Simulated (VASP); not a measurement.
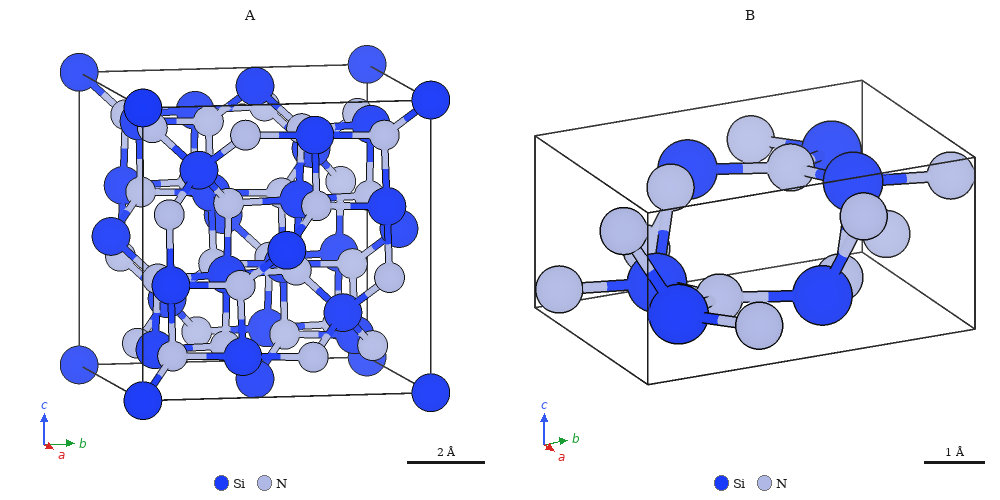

Two structures of Si₃N₄, each relaxed (cell and atoms) at zero pressure; conventional cells in solid outline, small ones repeated, each panel with its own scale. Alike in all runs: VASP 6.6.1; functional PBEsol; VASP's PAW PBE potentials, release 64 (Si, N); cutoff 600 eV; occupations gaussian, width 0.03 eV; no spin polarisation; no spin-orbit coupling.

Name the structure in each panel.

A: 56 atoms a cell on a face-centred cubic lattice, Fd-3m; B: 14 atoms a cell on a primitive hexagonal lattice, P6₃/m.

Rank them by energy, lowest first.

B, then A (+78 meV/atom), static energies at zero smearing.

Could pressure favour another of these structures?

A is denser (8.3 against 10.5 Å³/atom), so pressure favours it. Setting PΔV equal to ΔE at fixed volumes gives a first estimate of 5.7 GPa for the crossing; compression of both forms, other phases and heat would move it.

Collect the results in a table.

| panel | space group | E − E(lowest) (meV/atom) | volume (Å³/atom) | gap (eV) |
| --- | --- | --- | --- | --- |
| B | P6₃/m | 0 | 10.5 | 4.21 |
| A | Fd-3m | 78 | 8.3 | 3.28 |

The starts are database entries or structure types tried for this composition, and the most stable form need not be among them. Gaps are the least found among the computed k-points; where the band edges lie elsewhere, the true gap is smaller, at times by an eV.

Caveat: semilocal functionals give gaps below the measured ones.

Of two timed runs behind this (PBEsol cell relaxation; inputs of 14 atoms), the shorter took 4.1 min of wall time and the longer 5.1 min, on 4 MPI ranks of AMD EPYC 9R45 (Zen 5) or Intel Xeon Platinum 8375C (Ice Lake). Launch command: `mpirun -np 4 vasp_std > vasp.out`. The hosts were shared, so the times are rough.
